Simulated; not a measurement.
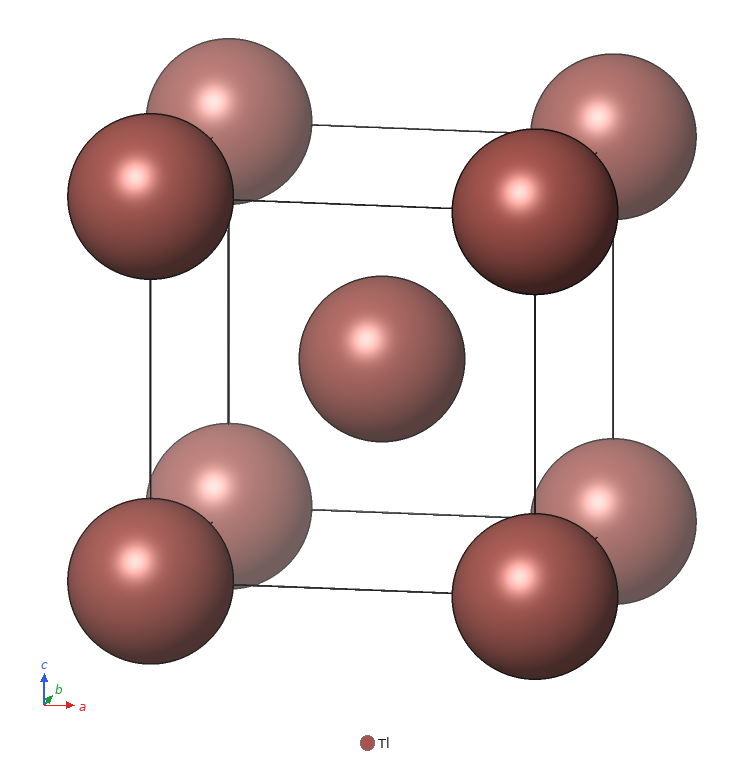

Crystal structure, spheres-only style, seen slightly off an axis. Lines trace the edges of the conventional unit cell.

**Give the number of atoms in the outlined cell.**

2 (thallium), counting shared atoms by their share.

**State the lattice type.**

Body-centred cubic.

**Give the space group.**

Im-3m (No. 229), with Tl on 2a.

**What structure family is shown?**

Body-centred cubic (W type).

Starting structure: a structure as deposited in the Crystallography Open Database. The cell was then strained or its atoms displaced on purpose. An electronic-structure calculation with the program was run on it.

At this level of theory the run's own cell isn't at rest (compressed, at 7 GPa), so its distances can differ from those at equilibrium, the more so the softer the solid.

The PBEsol single point behind this took 3.1 s of wall time on one thread of Arm Neoverse V2, with a peak memory of 0.32 GiB. The host was shared, and the program was a development build.
